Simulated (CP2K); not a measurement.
## TiAl: 6 runs along one coordinate

System: TiAl (P-6m2, 2 atoms in the cell).
Method: Kohn-Sham DFT of a periodic cell, PBEsol, GTH-PBE with UZH-TZVP basis, no spin polarisation (CP2K 2026.2).

The 6 runs differ only in the geometry, by an even scaling of the cell at fixed fractional positions. The structure derives from a Materials Project entry.

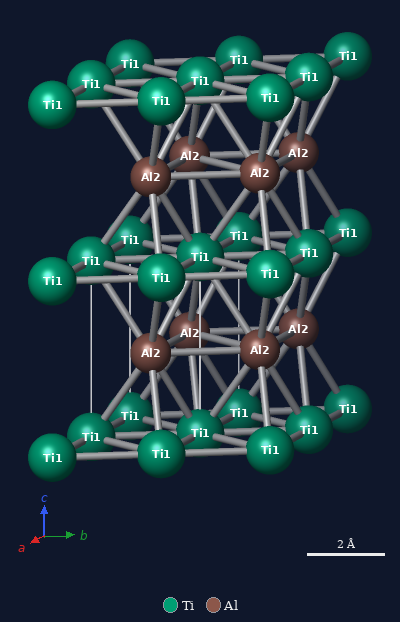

Figure 1. The structure of run 4 (ball-and-stick view of the cell of the calculation, repeated 2 × 2 × 2, seen slightly off an axis; atoms are numbered from 1 in the order of the input). An atom can appear more than once, as a periodic image.

## Input of run 4
```
&GLOBAL
  PROJECT tial_eos
  RUN_TYPE ENERGY_FORCE
  PRINT_LEVEL LOW
&END GLOBAL
&FORCE_EVAL
  METHOD QS
  STRESS_TENSOR ANALYTICAL
  &DFT
    BASIS_SET_FILE_NAME BASIS_MOLOPT_UZH
    POTENTIAL_FILE_NAME POTENTIAL_UZH
    WFN_RESTART_FILE_NAME previous-RESTART.kp
    &MGRID
      CUTOFF 450
      REL_CUTOFF 60
      NGRIDS 5
    &END MGRID
    &QS
      METHOD GPW
      EPS_DEFAULT 1.0E-10
    &END QS
    &KPOINTS
      SCHEME MONKHORST-PACK 11 11 6
      GAMMA_CENTERED T
      SYMMETRY T
      SYMMETRY_BACKEND SPGLIB
    &END KPOINTS
    &SCF
      SCF_GUESS RESTART
      EPS_SCF 1.0E-6
      MAX_SCF 100
      ADDED_MOS 13
      CHOLESKY OFF
      EPS_EIGVAL 1.0E-7
      &DIAGONALIZATION ON
        ALGORITHM STANDARD
      &END DIAGONALIZATION
      &MIXING ON
        METHOD BROYDEN_MIXING
        ALPHA 0.4
        BETA 1.5
        NBUFFER 8
      &END MIXING
      &SMEAR ON
        METHOD FERMI_DIRAC
        ELECTRONIC_TEMPERATURE [K] 580.226
      &END SMEAR
    &END SCF
    &XC
      &XC_FUNCTIONAL
        &GGA_X_PBE_SOL
        &END GGA_X_PBE_SOL
        &GGA_C_PBE_SOL
        &END GGA_C_PBE_SOL
      &END XC_FUNCTIONAL
    &END XC
    &PRINT
      &KPOINTS ON
      &END KPOINTS
      &MULLIKEN ON
      &END MULLIKEN
      &MO ON
        ENERGIES T
        OCCUPATION_NUMBERS T
        &EACH
          QS_SCF 0
        &END EACH
        ADD_LAST NUMERIC
      &END MO
    &END PRINT
  &END DFT
  &SUBSYS
    &CELL
      A 2.8862512777 0.0000000000 0.0000000000
      B -1.4431256388 2.4995669282 0.0000000000
      C 0.0000000000 0.0000000000 4.7090645850
      PERIODIC XYZ
    &END CELL
    &COORD
      Ti  0.0000000000 0.0000000000 0.0000000000
      Al  -0.0000000001 1.6663779522 2.3545322925
    &END COORD
    &KIND Ti
      BASIS_SET TZVP-MOLOPT-PBE-GTH-q12
      POTENTIAL GTH-PBE-q12
    &END KIND
    &KIND Al
      BASIS_SET TZVP-MOLOPT-PBE-GTH-q3
      POTENTIAL GTH-PBE-q3
    &END KIND
    &PRINT
      &ATOMIC_COORDINATES ON
      &END ATOMIC_COORDINATES
      &CELL ON
      &END CELL
    &END PRINT
  &END SUBSYS
  &PRINT
    &FORCES ON
    &END FORCES
    &STRESS_TENSOR ON
    &END STRESS_TENSOR
  &END PRINT
&END FORCE_EVAL
```

Command:
```bash
OMP_NUM_THREADS=1 cp2k.psmp -i tial_eos.inp -o tial_eos.out
```

Run 3 differs from it as follows:
```diff
-      A 2.8862512777 0.0000000000 0.0000000000
-      B -1.4431256388 2.4995669282 0.0000000000
-      C 0.0000000000 0.0000000000 4.7090645850
+      A 2.8480182822 0.0000000000 0.0000000000
+      B -1.4240091410 2.4664561828 0.0000000000
+      C 0.0000000000 0.0000000000 4.6466855238
-      Al  -0.0000000001 1.6663779522 2.3545322925
+      Al  -0.0000000001 1.6443041219 2.3233427619
```

## Results, with one run withheld

```csv
run,volume per atom (Å³),"free energy per atom, from the lowest run given (meV)",pressure (GPa)
1,15.654,8.00,5.22
2,15.987,0.00,2.59
3,16.320,?,?
4,16.986,4.99,−3.89
5,17.320,14.94,−5.66
6,17.653,28.40,−7.27
```

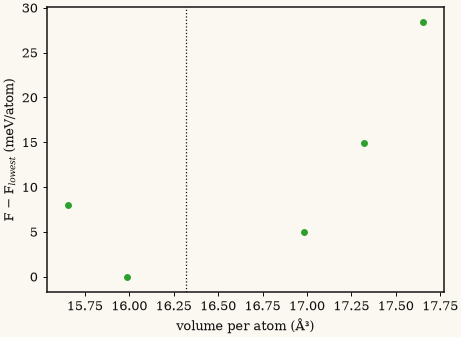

Figure 2. Free energy per atom of the runs given; the dotted line marks run 3.

Estimate the energy of run 3 from the others.

A cubic polynomial in V^(−2/3) (the Birch–Murnaghan form), fitted to the 5 runs given, misses them by under 0.01 meV per atom. With x = V^(−2/3) − 0.15312 Å⁻², it reads F = −0.59672 − 2190 x + 5.2444e+05 x² − 6.2764e+05 x³ (meV per atom). At run 3 it gives −2.87 meV per atom, and the run itself gives −2.88. The slope of the fit gives a pressure −dF/dV of 0.22 GPa there, and the run prints 0.22 GPa. The fit has its minimum at 16.353 Å³ per atom, where V d²F/dV² gives 109 GPa. Cell shape and fractional positions are held, so this is the stiffness under even scaling; the relaxed bulk modulus wasn't computed.

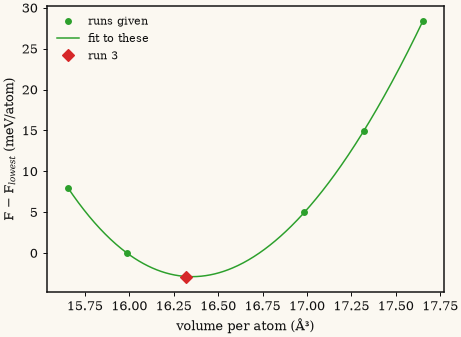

Figure 3. The fit and the withheld run.

## Some lines of the output (run 3)
```
[...]
 CELL| Volume [angstrom^3]:                                            32.640700
 CELL_REF| Volume [angstrom^3]:                                        32.640700
                        Smear method:                                FERMI_DIRAC
  Step     Update method      Time    Convergence         Total energy    Change
  Fermi energy:                                                 0.32688545064331
  Total energy:                                               -60.05628691046811
  Total energy (extrapolated to T->0):                        -60.05587597678049
 MO| E(Fermi):            0.326885 a.u.          8.895005 eV
```

Cost: 6 timed runs behind this (PBEsol single point; inputs of 2 atoms) needed 56 to 97 s of wall time each (median 66 s), on one thread of Arm Neoverse V2. The hosts were shared with other jobs.
